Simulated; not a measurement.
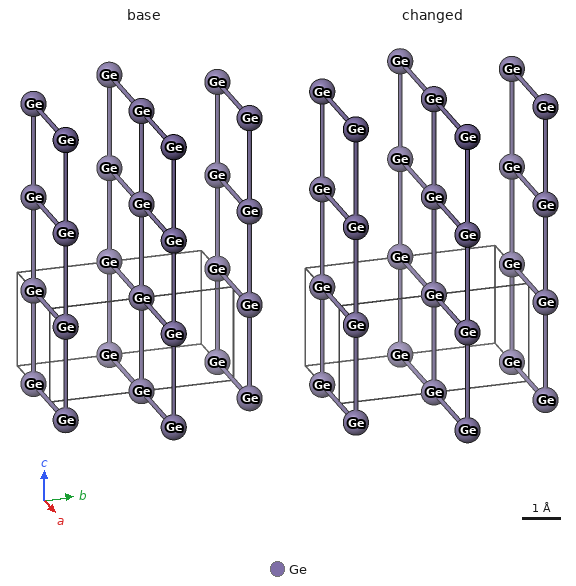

Left: a symmetric starting cell of Ge. Right: the same structure after one change, at the same scale. Style: ball-and-stick. Shown: the conventional cell (2 times the calculation's cell), repeated 2 × 1 × 3 with one cell outlined, from a free direction. Lengths and directions refer to the drawn axes.

Method: DFT PBEsol, scalar-relativistic, plane waves, PAW. Set-up: plane-wave cutoff 420 eV; k-point mesh 16 × 16 × 16; occupations gaussian; smearing width 0.1 eV; no spin polarisation.

### What was changed?

The cell is strained by +4.7 % along c, +4.5 % along a, +3.1 % along b (volume +12.8 %), the atoms keeping their fractional coordinates. No relaxation follows. The starting cell wasn't computed here and needn't be at equilibrium, so the pressure needn't be due to the change alone.

### How do the computed properties respond?

The pressure is −9.4 GPa (not all of it need come from the change, since the unchanged cell can be under pressure at this level too). The principal stresses (compression positive) are −9.2 GPa along a, −9.3 GPa along b, −9.7 GPa along c. All forces vanish by symmetry. Near-neighbour distances before and after: Ge–Ge 2.794 → 2.921 Å, Ge–Ge 2.698 → 2.825 Å. The space group stays Cmmm (No. 65).

Run time: the PBEsol single point behind this took 6 s of wall time on one thread (processor not recorded). The command was `dft run input.yaml --threads 1 --pin off --max-ram 1331MiB --backend cpu --events-out ev --progress --plain --runs-dir out`. The program was a development build.
